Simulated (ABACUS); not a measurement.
# Energy of TiS along an even scaling of the cell

System: TiS (P-6m2, 2 atoms in the cell).
Method: Kohn-Sham DFT of a periodic cell, PBE, PseudoDojo NC SR 0.4.1 PBE standard, no spin polarisation (ABACUS 3.10.1).

The 7 runs differ only in the geometry, by an even scaling of the cell at fixed fractional positions. The structure derives from a Materials Project entry.

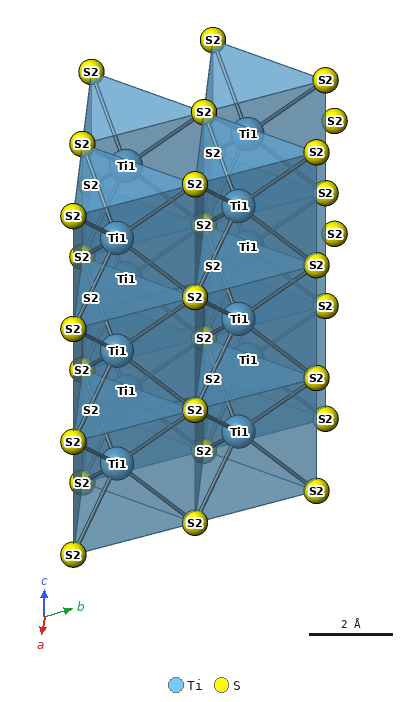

Figure 1. The structure of run 4 (polyhedral view of the cell of the calculation, repeated 2 × 2 × 2, seen at an oblique angle; polyhedra are completed across the faces of the cell; atoms are numbered from 1 in the order of the input).

## Input of run 4
```
INPUT_PARAMETERS
suffix              TiS
calculation         scf
basis_type          lcao
pseudo_dir          ./
orbital_dir         ./
symmetry            1
dft_functional      pbe
ecutwfc             100
pseudo_rcut         10
nspin               1
nbands              13
ks_solver           genelpa
smearing_method     fd
smearing_sigma      0.00367493
scf_thr             1e-07
scf_nmax            100
mixing_type         broyden
mixing_beta         0.7
cal_force           1
cal_stress          1
out_mul             1
out_chg             1
out_pot             2
out_elf             1
```

## File STRU of run 4
```
ATOMIC_SPECIES
Ti 47.8670 Ti.upf
S 32.0600 S.upf

NUMERICAL_ORBITAL
Ti_confined-atom_7au_3s2p2d1f.orb
S_confined-atom_7au_2s2p1d.orb

LATTICE_CONSTANT
1.8897261246

LATTICE_VECTORS
3.2671707815 0.0000000000 0.0000000000
-1.6335853908 2.8294528953 0.0000000000
0.0000000000 0.0000000000 3.2170621100

ATOMIC_POSITIONS
Direct

Ti
0.0
1
0.6666666667 0.3333333333 0.0000000000 1 1 1

S
0.0
1
0.0000000000 0.0000000000 0.5000000000 1 1 1
```

## File KPT of run 4
```
K_POINTS
0
Gamma
9 9 8 0 0 0
```

Command:
```bash
OMP_NUM_THREADS=1 mpirun -np 4 abacus > log
```

Run 2 differs from it as follows:
```diff
-out_chg             1
-out_pot             2
-out_elf             1
-3.2671707815 0.0000000000 0.0000000000
--1.6335853908 2.8294528953 0.0000000000
-0.0000000000 0.0000000000 3.2170621100
+3.2230144121 0.0000000000 0.0000000000
+-1.6115072061 2.7912123577 0.0000000000
+0.0000000000 0.0000000000 3.1735829678
```

## Results, with one run withheld

| run | volume per atom (Å³) | free energy per atom, from the lowest run given (meV) | pressure (GPa) |
| --- | --- | --- | --- |
| 1 | 13.978 | 35.02 | 11.66 |
| 2 | 14.275 | ? | ? |
| 3 | 14.572 | 5.55 | 4.50 |
| 4 | 14.870 | 0.06 | 1.43 |
| 5 | 15.167 | 0.00 | −1.30 |
| 6 | 15.465 | 4.69 | −3.73 |
| 7 | 15.762 | 13.71 | −5.94 |

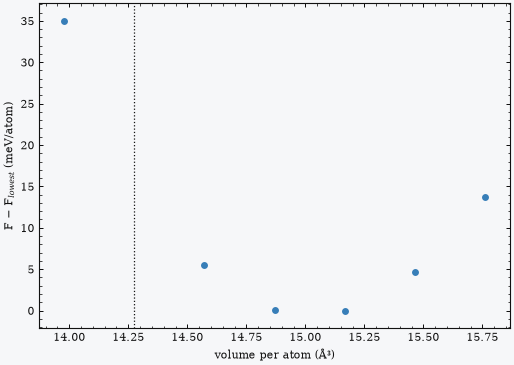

Figure 2. Free energy per atom of the runs given; the dotted line marks run 2.

Fit the runs given and predict run 2.

A cubic polynomial in V^(−2/3) (the Birch–Murnaghan form), fitted to the 6 runs given, misses them by at most 0.02 meV per atom. With x = V^(−2/3) − 0.16478 Å⁻², it reads F = −0.45028 + 574 x + 5.3962e+05 x² + 8.0269e+05 x³ (meV per atom). At run 2 it gives 16.96 meV per atom, and the run itself gives 16.95. The slope of the fit gives a pressure −dF/dV of 7.89 GPa there, and the run prints 7.88 GPa. The fit has its minimum at 15.023 Å³ per atom, where V d²F/dV² gives 138 GPa. Cell shape and fractional positions are held, so this is the stiffness under even scaling; the relaxed bulk modulus wasn't computed.

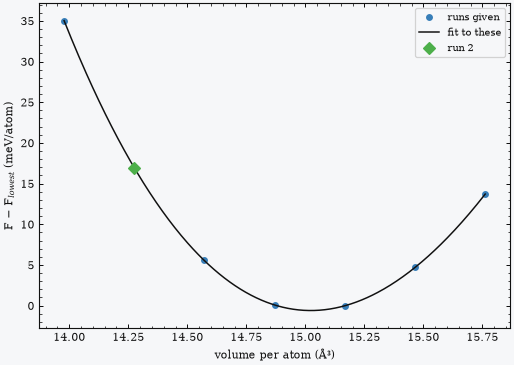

Figure 3. The fit and the withheld run.

## Some lines of the output (run 2)
```
[...]
 E_Fermi        1.0771902250         14.6559248904
 E_Fermi        1.0199598676         13.8772659310
 E_Fermi        1.0581025685         14.3962240000
 E_Fermi        1.0508689940         14.2978061702
 E_Fermi        1.0514185705         14.3052835423
 E_Fermi        1.0514268905         14.3053967411
 E_Fermi        1.0514221479         14.3053322152
 E_Fermi        1.0514213391         14.3053212104
 E_KS(sigma->0) -140.9880066508      -1918.2402401134
 E_Fermi        1.0514213902         14.3053219053
 final etot is -1918.2416697 eV
 EFERMI = 14.305321905 eV
 TOTAL-PRESSURE: 78.764607 KBAR
 !FINAL_ETOT_IS -1918.2416696530281115 eV
```

Notes: Points of doubt noted for this run: home made orbitals.

Wall-clock times with 2 atoms in the input: PBE equation of state (6 runs), 4.6 to 5.4 s each; PBE single point, 5.5 s. They ran on 4 MPI ranks of Intel Xeon at 2.6 GHz (Ice Lake). The times give a sense of scale, and aren't a controlled comparison. The hosts were shared, so the times are rough.
